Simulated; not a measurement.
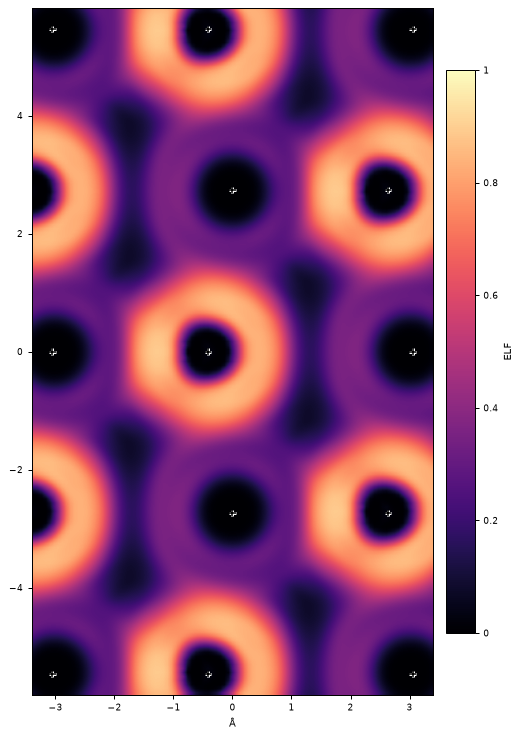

The ELF on a plane through atoms (crosses mark nuclei in the plane).

All numbers below come from DFT PBE, scalar-relativistic, plane waves, PAW.

Candidates:
A. SnP, a = 3.87 Å, b = 3.87 Å, c = 6.10 Å, α = 90.00°, β = 90.00°, γ = 90.00°. Space group I4mm; computed without spin polarisation.
B. Al16N17 (cell with a defect), a = 6.26 Å, b = 6.26 Å, c = 10.04 Å, α = 90.00°, β = 90.00°, γ = 120.00°. Spin-polarised.

### Which system is this?

Candidate A: SnP on the (110) plane of the conventional cell, which holds Sn and P. Sn–P (2.64 Å): the ELF peaks at about 0.90 in the valence shell of P, 0.9 Å from its nucleus, and is about 0.65 at the midpoint. Sn–P (2.77 Å): the ELF peaks at about 0.85 in the valence shell of P, 0.9 Å from its nucleus, and is about 0.55 at the midpoint.

Wall time of the runs: PBE relaxation (33 atoms), 22 s on 4 threads of AMD EPYC 9R45 (Zen 5); PBE cell relaxation (2 atoms), 1.9 min on one thread of Arm Neoverse V2. This isn't a like-for-like benchmark. The hosts were shared with other jobs. The program was a development build.
